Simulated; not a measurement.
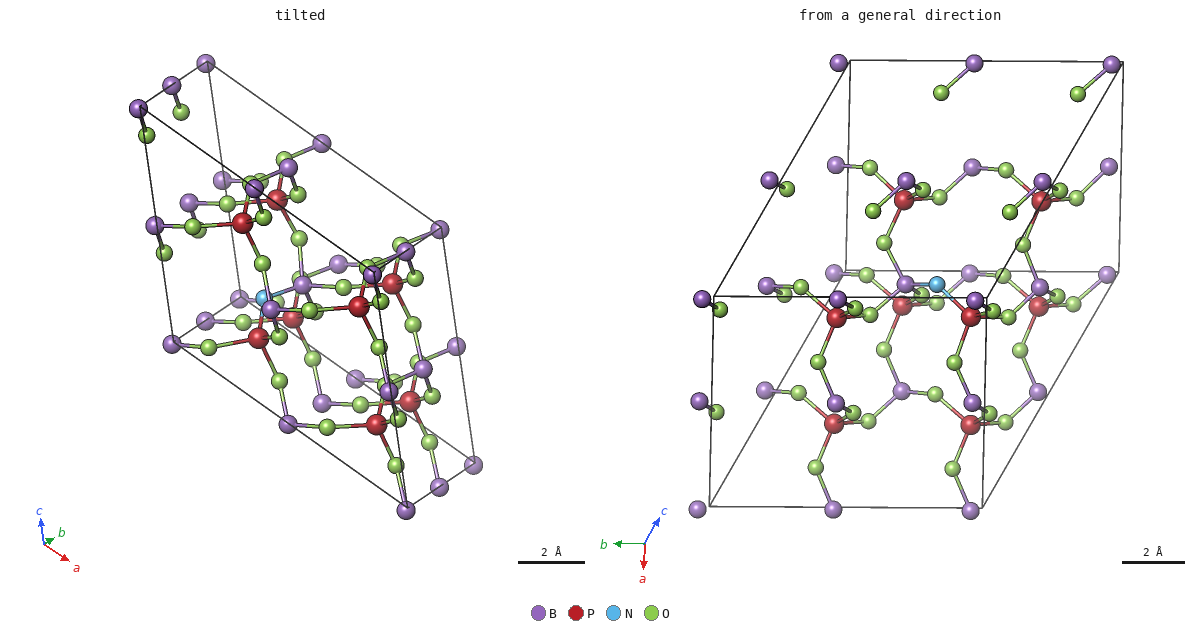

The crystal in a ball-and-stick representation, seen slightly off an axis and from a general direction. The outline marks the supercell. The host is BPO$_{4}$, in a cell of 48 sites, and the cell carries a charge of -1.

What kind of defect was put in?

Nitrogen on an oxygen site (a substitutional impurity). It is bonded to one B and one P in a bent arrangement (about 1.4 Å to B, 1.5 Å to P).

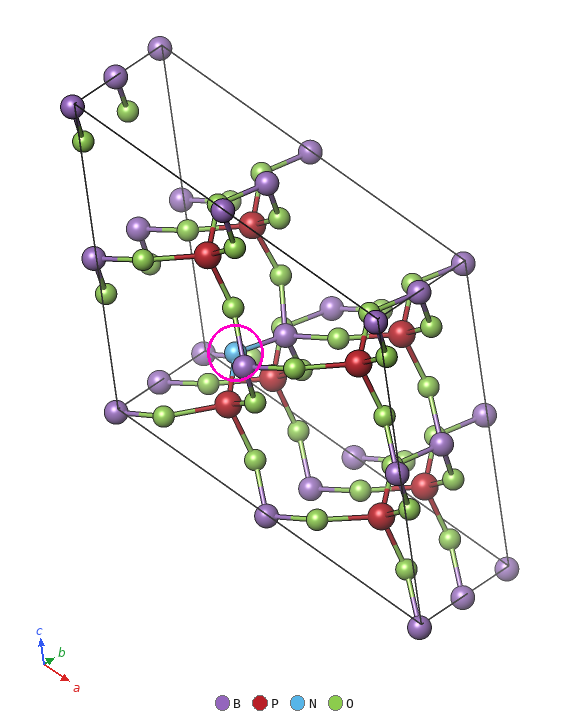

The same cell with a ring at the defect's site.

The atoms were relaxed in the host's cell with the program, DFT PBE, scalar-relativistic, plane waves, PAW.

The PBE relaxation behind this (48 atoms in its input) took 3.2 min of wall time on 4 threads of Arm Neoverse V1, with a peak memory of 2.3 GiB. The machine was shared, so the time is rough. The program was a development build.
